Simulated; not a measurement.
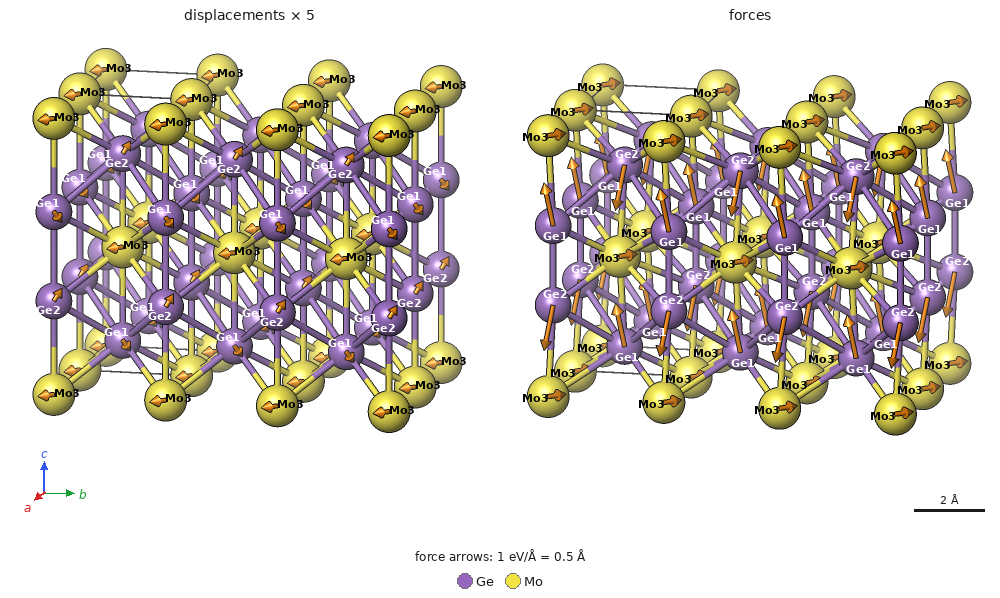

Left: a symmetric starting cell of Ge2Mo, with orange arrows for the displacements applied to it (without the part that the change of the cell carries along). Right: the displaced structure with the computed forces. Besides, the cell is strained by +3.8 % along [1 −1 0], +3.3 % along [1 1 0], −5.5 % along c (volume +1.3 %). The picture is a ball-and-stick view of the conventional cell (2 times the calculation's cell), repeated 2 × 3 × 1 with one cell outlined, seen slightly off an axis. Lengths and directions refer to the drawn axes.

These are results of DFT PBE, scalar-relativistic, plane waves, PAW, not measurements. Set-up: plane-wave cutoff 420 eV; k-point mesh 16 × 16 × 16; occupations gaussian; smearing width 0.1 eV; no spin polarisation.

Where do the forces point?

Atoms are displaced by up to 0.11 Å (root mean square over those that move 0.10 Å) relative to the cell: Ge2 0.09 Å roughly along [−1 1 1], Mo3 0.11 Å along [1 −1 0]. No relaxation follows. The starting cell wasn't computed here and needn't be at equilibrium, so the pressure needn't be due to the change alone. Some distances before and after: Ge–Ge 2.647 → 2.356 Å, Ge–Mo 2.695 → 2.554 to 2.861 Å, Ge–Ge 2.757 → 2.858 to 2.868 Å, Ge–Mo 2.770 → 2.696 Å. The space group (tolerance 0.01 Å) goes from I4/mmm (No. 139) to Fmm2 (No. 42). The pressure is 8.4 GPa (not all of it need come from the change, since the unchanged cell can be under pressure at this level too). The principal stresses (compression positive) are 30.3 GPa along c, −1.0 GPa along [1 −1 0], −4.2 GPa along [1 1 0]. The largest forces, 2.7 eV/Å, act on Ge1 and Ge2; on Ge1 it points along [1 −1 3]. The forces mostly point back along the displacements (cosine −0.86).

Time and hardware: the PBE single point behind this (3 atoms in its input) needed 1.8 min (wall time) on one thread (processor not recorded). The command was `dft run input.yaml --threads 1 --pin off --max-ram 1331MiB --backend cpu --events-out ev --progress --plain --runs-dir out`. The program was a development build.
